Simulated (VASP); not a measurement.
# A series of single points on CaO₂

System: CaO₂ (I4/mmm, 3 atoms in the cell).
Method: Kohn-Sham DFT of a periodic cell, PBE, VASP PAW PBE potentials, recommended, no spin polarisation (VASP 6.6.1).

The 7 runs differ only in the geometry, by an even scaling of the cell at fixed fractional positions. The structure derives from a Materials Project entry.

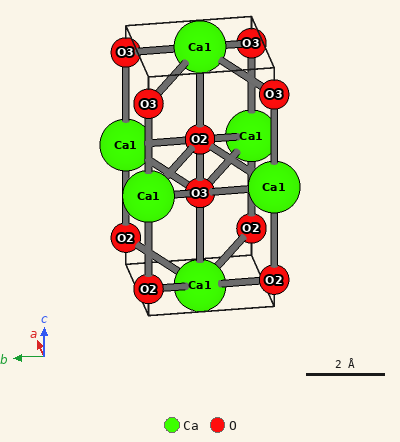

Figure 1. The structure of run 4 (ball-and-stick view of the cell 2 times as large as that of the calculation, set on its symmetry axes, seen at an oblique angle; atoms are numbered from 1 in the order of the input).

**INCAR of run 4**
```
ALGO = Normal ; EDIFF = 1E-7
ENCUT = 520 ; GGA = PE
ISIF = 2 ; ISMEAR = -1
LASPH = True ; LCHARG = True
LELF = True ; LREAL = False
LVHAR = True ; LWAVE = False
NBANDS = 18 ; NELM = 100
PREC = Accurate ; SIGMA = 0.05
```

**KPOINTS of run 4**
```
k-points
0
Gamma
  11 11 11
```

**POSCAR of run 4**
```
CaO2
1.0
   -1.6401221511      1.6401221511      3.3575684600
    1.6401221511     -1.6401221511      3.3575684600
    1.6401221511      1.6401221511     -3.3575684600
Ca O
1 2
Direct
    0.5000000000      0.5000000000      0.0000000000
    0.1120490200      0.1120490200      0.0000000000
    0.8879509800      0.8879509800      0.0000000000
```

Command:
```bash
cat potpaw_PBE.64/Ca_sv/POTCAR potpaw_PBE.64/O/POTCAR > POTCAR
mpirun -np 1 vasp_std > vasp.out
```

Lattice vectors (Å) and fractional positions of run 4:
```
  -1.640122    1.640122    3.357568
   1.640122   -1.640122    3.357568
   1.640122    1.640122   -3.357568
Ca  0.500000  0.500000  0.000000
O   0.112049  0.112049 -0.000000
O   0.887951  0.887951 -0.000000
```

Run 3 has the same physical settings and fractional positions; its lattice vectors (Å) are:
```
  -1.629114    1.629114    3.335034
   1.629114   -1.629114    3.335034
   1.629114    1.629114   -3.335034
```

**Results, with one run withheld**

| run | volume per atom (Å³) | free energy per atom, from the lowest run given (meV) | pressure (GPa) | gap on the mesh (eV) |
| --- | --- | --- | --- | --- |
| 1 | 11.320 | 38.62 | 11.63 | 3.06 |
| 2 | 11.561 | 23.02 | 8.60 | 3.09 |
| 3 | 11.802 | ? | ? | ? |
| 4 | 12.042 | 4.42 | 3.40 | 2.90 |
| 5 | 12.283 | 0.61 | 1.18 | 2.81 |
| 6 | 12.524 | 0.00 | −0.83 | 2.72 |
| 7 | 12.765 | 2.25 | −2.65 | 2.63 |

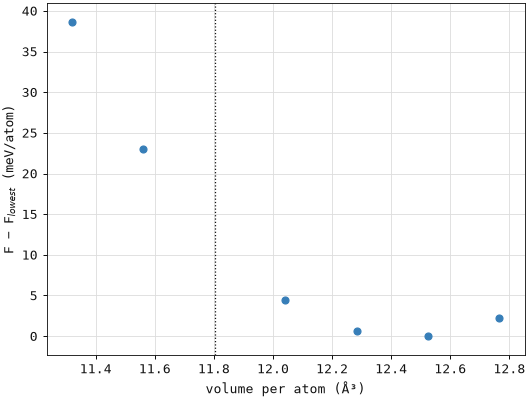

Figure 2. Free energy per atom of the runs given; the dotted line marks run 3.

Fit the runs given and predict run 3.

A cubic polynomial in V^(−2/3) (the Birch–Murnaghan form), fitted to the 6 runs given, misses them by at most 0.01 meV per atom. With x = V^(−2/3) − 0.19011 Å⁻², it reads F = 3.9386 + 2056.1 x + 2.5976e+05 x² + 1.7008e+05 x³ (meV per atom). At run 3 it gives 11.75 meV per atom, and the run itself gives 11.77. The slope of the fit gives a pressure −dF/dV of 6.14 GPa there, and the run prints 5.87 GPa. The two needn't agree exactly: the fit is approximate, and the printed stress carries an error of its own. The fit has its minimum at 12.452 Å³ per atom, where V d²F/dV² gives 102 GPa. Cell shape and fractional positions are held, so this is the stiffness under even scaling; the relaxed bulk modulus wasn't computed. The gap on the mesh lies between 2.63 eV (run 7) and 3.09 eV (run 2); run 3 has 3.00 eV. These are gaps of this functional on this mesh, which can miss the band edges; they aren't the measured gap.

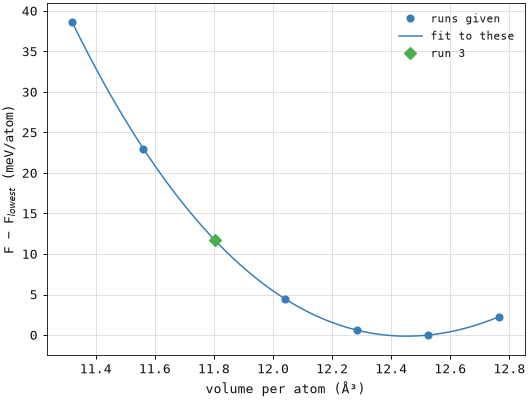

Figure 3. The fit and the withheld run.

**OSZICAR and lines of OUTCAR (run 3)**
```
N       E                     dE             d eps       ncg     rms          rms(c)
DAV:   1     0.175499493353E+03    0.17550E+03   -0.11907E+04  4536   0.124E+03
DAV:   2    -0.852476956030E+01   -0.18402E+03   -0.17896E+03  5444   0.332E+02
DAV:   3    -0.184132114486E+02   -0.98884E+01   -0.98226E+01  6690   0.748E+01
DAV:   4    -0.186605429583E+02   -0.24733E+00   -0.24669E+00  6454   0.802E+00
DAV:   5    -0.186639689358E+02   -0.34260E-02   -0.34254E-02  5680   0.876E-01    0.907E+00
DAV:   6    -0.175507978749E+02    0.11132E+01   -0.33866E+00  4828   0.121E+01    0.402E+00
DAV:   7    -0.174787744363E+02    0.72023E-01   -0.18706E-01  6160   0.376E+00    0.195E+00
DAV:   8    -0.174693137301E+02    0.94607E-02   -0.54416E-02  5170   0.219E+00    0.178E-01
DAV:   9    -0.174702447099E+02   -0.93098E-03   -0.81096E-03  5644   0.732E-01    0.116E-01
DAV:  10    -0.174702241832E+02    0.20527E-04   -0.10728E-03  5314   0.263E-01    0.355E-02
DAV:  11    -0.174703245013E+02   -0.10032E-03   -0.15355E-04  5102   0.105E-01    0.150E-02
DAV:  12    -0.174703212598E+02    0.32415E-05   -0.14422E-05  5116   0.349E-02    0.311E-03
DAV:  13    -0.174703214234E+02   -0.16355E-06   -0.16520E-06  5820   0.111E-02    0.144E-03
DAV:  14    -0.174703213992E+02    0.24246E-07   -0.19499E-07  4150   0.345E-03
   1 F= -.17470321E+02 E0= -.17470321E+02  d E =-.111892E-10
[... from OUTCAR:]
  free energy    TOTEN  =       -17.47032140 eV
  energy without entropy =      -17.47032140  energy(sigma->0) =      -17.47032140
 E-fermi :   4.4953     XC(G=0): -10.6733     alpha+bet :-12.6802
  free  energy   TOTEN  =       -17.4703213992 eV
  energy  without entropy=      -17.4703213991  energy(sigma->0) =      -17.47032140
```

Wall-clock times with 3 atoms in the input: PBE equation of state (6 runs), 62 to 91 s each; PBE single point, 94 s. They ran on one MPI rank of Intel Xeon Platinum 8488C (Sapphire Rapids). The times give a sense of scale, and aren't a controlled comparison. The hosts were shared with other jobs, which can slow a run.
